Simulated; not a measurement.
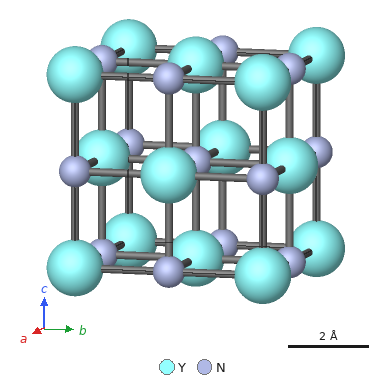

The crystal in a ball-and-stick representation, seen slightly off an axis. Atoms at the boundary of the conventional unit cell (the box) are drawn once for each face, edge or corner they touch.

### Work out the formula from the picture.

YN. The cell holds 4 Y, 4 N, counting shared atoms by their share.

### State the lattice type.

Face-centred cubic.

### What is the name of this structure type?

Rock salt (NaCl type).

### What kind of network do the bonds form?

The bonds build a three-dimensional framework.

The initial geometry was a structure as deposited in the Crystallography Open Database. Earlier steps of the study may have refined or changed the cell and positions. The program was used for an electronic-structure calculation on it.

Time and hardware: the run behind this (2 atoms in its input) took 1.4 s of wall time on 4 threads of Arm Neoverse V1, with a peak memory of 0.28 GiB. The host was shared, so the time is rough. The program was a development build.
